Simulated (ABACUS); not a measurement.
# Electronic-structure run of V (part 2 of 2)

Continued. System: V (Im-3m, 1 atom in the cell). Method: Kohn-Sham DFT of a periodic cell, revPBE, GBRV ultrasoft 1.5 PBE, spin-polarised (ABACUS 3.10.1); cutoff 544.23 eV, 10×10×10 k-mesh, fermi-dirac of 0.05 eV, collinear spins. The structure derives from an entry of the Crystallography Open Database.

Geometry of the input (Å; fractional positions):
```
2.6229  0.0000  0.0000
-0.8743  2.4729  0.0000
-0.8743  -1.2365  2.1416
V  0.0000  0.0000  0.0000
```

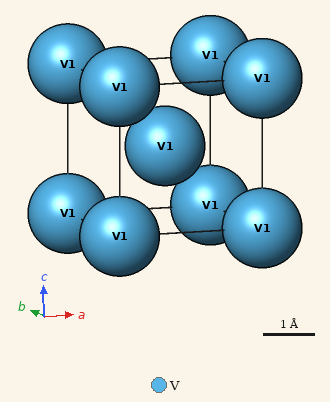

Figure 1. The structure (spheres-only view of the cell 2 times as large as that of the calculation, set on its symmetry axes, seen slightly off an axis; atoms are numbered from 1 in the order of the input).

**What the program printed, continued**
```
 Make real space PAO into reciprocal space.
       max mesh points in Pseudopotential = 675
     dq(describe PAO in reciprocal space) = 0.01
                                    max q = 763

 number of pseudo atomic orbitals for V is 4
WARNING: norm of atomic wavefunction # 3 of atomic type V is 0.999701, renormalized
WARNING: norm of atomic wavefunction # 4 of atomic type V is 0.999995, renormalized

 -------------------------------------------
 SELF-CONSISTENT
 -------------------------------------------
                                 init_chg = atomic

 PW ALGORITHM --------------- ION=   1  ELEC=   1--------------------------------

 Notice: Threshold on eigenvalues was too large.
 hsover_error=0.13 > DRHO=0.0939248
 Origin diag ethr = 0.01
 New diag ethr = 0.000722498
          total magnetism (Bohr mag/cell) = 0.867446
       absolute magnetism (Bohr mag/cell) = 0.867446
                        nelec for spin up = 6.93372
                      nelec for spin down = 6.06628

 Density error is 0.094124220895
                          Error Threshold = 0.000722498403423
----------------------------------------------------------
     Energy           Rydberg                 eV
----------------------------------------------------------
 E_KohnSham     -145.0783231379      -1973.8918509601
 E_Harris       -147.2346782921      -2003.2305679696
 E_Fermi        1.2528900056         17.0464430436
----------------------------------------------------------

 PW ALGORITHM --------------- ION=   1  ELEC=   2--------------------------------
          total magnetism (Bohr mag/cell) = 0.190855875202
       absolute magnetism (Bohr mag/cell) = 0.214230168201
                        nelec for spin up = 6.5954279376
                      nelec for spin down = 6.4045720624

 Density error is 0.00275761352311
                          Error Threshold = 0.000724032468423
----------------------------------------------------------
     Energy           Rydberg                 eV
----------------------------------------------------------
 E_KohnSham     -145.1061053074      -1974.2698467689
 E_Harris       -145.2112812450      -1975.7008388128
 E_Fermi        1.1839455495         16.1084055956
----------------------------------------------------------

 PW ALGORITHM --------------- ION=   1  ELEC=   3--------------------------------
          total magnetism (Bohr mag/cell) = 0.121982109483
       absolute magnetism (Bohr mag/cell) = 0.12198267843
                        nelec for spin up = 6.56099105474
                      nelec for spin down = 6.43900894526

 Density error is 0.000734728285391
                          Error Threshold = 2.12124117162e-05
----------------------------------------------------------
     Energy           Rydberg                 eV
----------------------------------------------------------
 E_KohnSham     -145.1075823140      -1974.2899424744
 E_Harris       -145.1600710856      -1975.0040888497
 E_Fermi        1.1821375635         16.0838066834
----------------------------------------------------------

 PW ALGORITHM --------------- ION=   1  ELEC=   4--------------------------------
          total magnetism (Bohr mag/cell) = 0.0580796153131
       absolute magnetism (Bohr mag/cell) = 0.0580799090943
                        nelec for spin up = 6.52903980766
                      nelec for spin down = 6.47096019234

 Density error is 0.00020973415753
                          Error Threshold = 5.65175604147e-06
----------------------------------------------------------
     Energy           Rydberg                 eV
----------------------------------------------------------
 E_KohnSham     -145.1076568352      -1974.2909563879
 E_Harris       -145.1433061960      -1974.7759908248
 E_Fermi        1.1813658188         16.0733065583
----------------------------------------------------------

 PW ALGORITHM --------------- ION=   1  ELEC=   5--------------------------------
          total magnetism (Bohr mag/cell) = -0.00657560657768
       absolute magnetism (Bohr mag/cell) = 0.00657560657768
                        nelec for spin up = 6.49671219671
                      nelec for spin down = 6.50328780329

 Density error is 2.19154706939e-05
                          Error Threshold = 1.61333967331e-06
----------------------------------------------------------
     Energy           Rydberg                 eV
----------------------------------------------------------
 E_KohnSham     -145.1077709483      -1974.2925089755
 E_Harris       -145.1049212742      -1974.2537371710
 E_Fermi        1.1802787541         16.0585162837
----------------------------------------------------------

 PW ALGORITHM --------------- ION=   1  ELEC=   6--------------------------------
          total magnetism (Bohr mag/cell) = -0.0159926966832
       absolute magnetism (Bohr mag/cell) = 0.0159926966832
                        nelec for spin up = 6.49200365166
                      nelec for spin down = 6.50799634834

 Density error is 1.48550183298e-06
                          Error Threshold = 1.68580543799e-07
----------------------------------------------------------
     Energy           Rydberg                 eV
----------------------------------------------------------
 E_KohnSham     -145.1077747966      -1974.2925613346
 E_Harris       -145.1024304199      -1974.2198473594
 E_Fermi        1.1801311058         16.0565074256
----------------------------------------------------------

 PW ALGORITHM --------------- ION=   1  ELEC=   7--------------------------------
          total magnetism (Bohr mag/cell) = -0.00563629552849
       absolute magnetism (Bohr mag/cell) = 0.00564421531151
                        nelec for spin up = 6.49718185224
                      nelec for spin down = 6.50281814776

 Density error is 2.95380216402e-07
                          Error Threshold = 1.14269371767e-08
----------------------------------------------------------
     Energy           Rydberg                 eV
----------------------------------------------------------
 E_KohnSham     -145.1077764811      -1974.2925842535
 E_Harris       -145.1094443366      -1974.3152765920
 E_Fermi        1.1802828574         16.0585721123
----------------------------------------------------------

 PW ALGORITHM --------------- ION=   1  ELEC=   8--------------------------------
          total magnetism (Bohr mag/cell) = 0.00213430447587
       absolute magnetism (Bohr mag/cell) = 0.00213430447587
                        nelec for spin up = 6.50106715224
                      nelec for spin down = 6.49893284776

 Density error is 2.5929986402e-08
                          Error Threshold = 2.27215551079e-09
----------------------------------------------------------
     Energy           Rydberg                 eV
----------------------------------------------------------
 E_KohnSham     -145.1077781496      -1974.2926069543
 E_Harris       -145.1077146634      -1974.2917431801
 E_Fermi        1.1802522572         16.0581557756
----------------------------------------------------------

 PW ALGORITHM --------------- ION=   1  ELEC=   9--------------------------------
          total magnetism (Bohr mag/cell) = 0.00101298999767
       absolute magnetism (Bohr mag/cell) = 0.00101298999767
                        nelec for spin up = 6.500506495
                      nelec for spin down = 6.499493505

 Density error is 6.16112975446e-09
                          Error Threshold = 1.99461433861e-10
----------------------------------------------------------
     Energy           Rydberg                 eV
----------------------------------------------------------
 E_KohnSham     -145.1077781894      -1974.2926074961
 E_KS(sigma->0) -145.1072822544      -1974.2858599547
 E_Harris       -145.1077653529      -1974.2924328470
 E_band         -11.1344711124       -151.4922513453
 E_one_elec     -47.7583037245       -649.7850574678
 E_Hartree      29.7632773200        404.9501627058
 E_xc           -19.6530814202       -267.3938905720
 E_Ewald        -107.4586784948      -1462.0503270793
 E_entropy(-TS) -0.0009918699        -0.0134950827
 E_descf        0.0000000000         0.0000000000
 E_exx          0.0000000000         0.0000000000
 E_Fermi        1.1802528692         16.0581641015
----------------------------------------------------------

 charge density convergence is achieved
 final etot is -1974.2926075 eV
 EFERMI = 16.058164101 eV

 STATE ENERGY(eV) AND OCCUPATIONS    NSPIN == 2
SPIN UP :
 1/12 kpoint (Cartesian) = 0.0000 0.0000 0.0000 (381 pws)
       1       -47.7718     0.00100000
       2       -21.1099     0.00100000
       3       -21.1099     0.00100000
       4       -21.1099     0.00100000
       5        9.54554     0.00100000
       6        16.4523    3.77118e-07
       7        16.4523    3.77117e-07
       8        16.4523    3.77117e-07
       9        18.3773    7.18585e-24
      10        18.3773    7.18585e-24
      11        36.3743        0.00000
      12        36.3743        0.00000
      13        36.3743        0.00000
      14        42.8794        0.00000
      15        42.8794        0.00000
      16        46.5619        0.00000
      17        46.5619        0.00000
      18        46.5619        0.00000

 2/12 kpoint (Cartesian) = -0.038125 0.026959 0.0000 (392 pws)
       1       -47.7554      0.0120000
       2       -21.1903      0.0120000
       3       -21.1347      0.0120000
       4       -21.1104      0.0120000
       5        9.93272      0.0120000
       6        16.2933    0.000107851
       7        16.4088    1.07982e-05
       8        16.7244    1.96152e-08
       9        18.2116    2.36978e-21
      10        18.3890    6.82147e-23
      11        35.5369        0.00000
      12        36.2220        0.00000
      13        36.6580        0.00000
      14        41.9986        0.00000
      15        43.5132        0.00000
      16        44.0139        0.00000
      17        44.5645        0.00000
      18        47.0161        0.00000

 3/12 kpoint (Cartesian) = -0.076251 0.053917 0.0000 (394 pws)
       1       -47.7124      0.0120000
       2       -21.3975      0.0120000
       3       -21.1991      0.0120000
       4       -21.1117      0.0120000
       5        10.9857      0.0120000
       6        15.8985      0.0115273
       7        16.1765     0.00102815
       8        17.4838    4.96839e-15
       9        18.0365    7.86134e-20
      10        18.4386    2.53023e-23
      11        33.2513        0.00000
      12        35.1876        0.00000
      13        37.3203        0.00000
      14        40.9732        0.00000
      15        42.1085        0.00000
      16        42.2634        0.00000
      17        45.6572        0.00000
      18        48.4723        0.00000

 4/12 kpoint (Cartesian) = -0.11438 0.080876 0.0000 (394 pws)
       1       -47.6588      0.0120000
       2       -21.6475      0.0120000
       3       -21.2779      0.0120000
       4       -21.1135      0.0120000
       5        12.2653      0.0120000
       6        15.4471      0.0119999
       7        16.0203     0.00816944
       8        18.1511    7.94752e-21
       9        18.5402    3.31189e-24
      10        18.5443    3.05151e-24
      11        30.1390        0.00000
      12        33.5331        0.00000
      13        37.9854        0.00000
      14        38.2021        0.00000
      15        41.6908        0.00000
      16        44.1229        0.00000
      17        46.0369        0.00000
      18        51.0755        0.00000

 5/12 kpoint (Cartesian) = -0.15250 0.10783 0.0000 (402 pws)
       1       -47.6151      0.0120000
       2       -21.8452      0.0120000
       3       -21.3409      0.0120000
       4       -21.1149      0.0120000
       5        12.9168      0.0120000
       6        15.1069      0.0120000
       7        16.7777    6.75640e-09
       8        18.3402    1.81148e-22
       9        18.6592    3.06984e-25
      10        19.5456    6.12728e-33
      11        27.1989        0.00000
      12        32.2284        0.00000
      13        36.1455        0.00000
      14        38.4136        0.00000
      15        41.8071        0.00000
      16        45.3273        0.00000
      17        47.2405        0.00000
      18        54.7111        0.00000

 6/12 kpoint (Cartesian) = 0.19063 0.26959 0.23347 (392 pws)
       1       -47.5983     0.00600000
       2       -21.9198     0.00600000
       3       -21.3648     0.00600000
       4       -21.1154     0.00600000
       5        12.9894     0.00600000
       6        14.9822     0.00600000
       7        17.5798    3.64395e-16
       8        18.3708    4.91141e-23
       9        18.7144    5.08658e-26
      10        19.9767    5.51856e-37
      11        25.8231    9.14140e-88
      12        31.7466        0.00000
      13        35.3582        0.00000
      14        38.5547        0.00000
      15        42.0006        0.00000
      16        44.8440        0.00000
      17        50.1265        0.00000
      18        52.4312        0.00000

[... levels at 18 further k points ...]

------------------------------------------------------------------------------------------
 TOTAL-FORCE (eV/Angstrom)
------------------------------------------------------------------------------------------
                        V1         0.0000000000         0.0000000000         0.0000000000
------------------------------------------------------------------------------------------

----------------------------------------------------------------
 TOTAL-STRESS (KBAR)
----------------------------------------------------------------
       -19.1984821379         0.0000000016         0.0000000027
         0.0000000016       -19.1984821369         0.0000000040
         0.0000000027         0.0000000040       -19.1984821328
----------------------------------------------------------------
 TOTAL-PRESSURE: -19.198482 KBAR

 --------------------------------------------
 !FINAL_ETOT_IS -1974.2926074960926144 eV
 --------------------------------------------
```
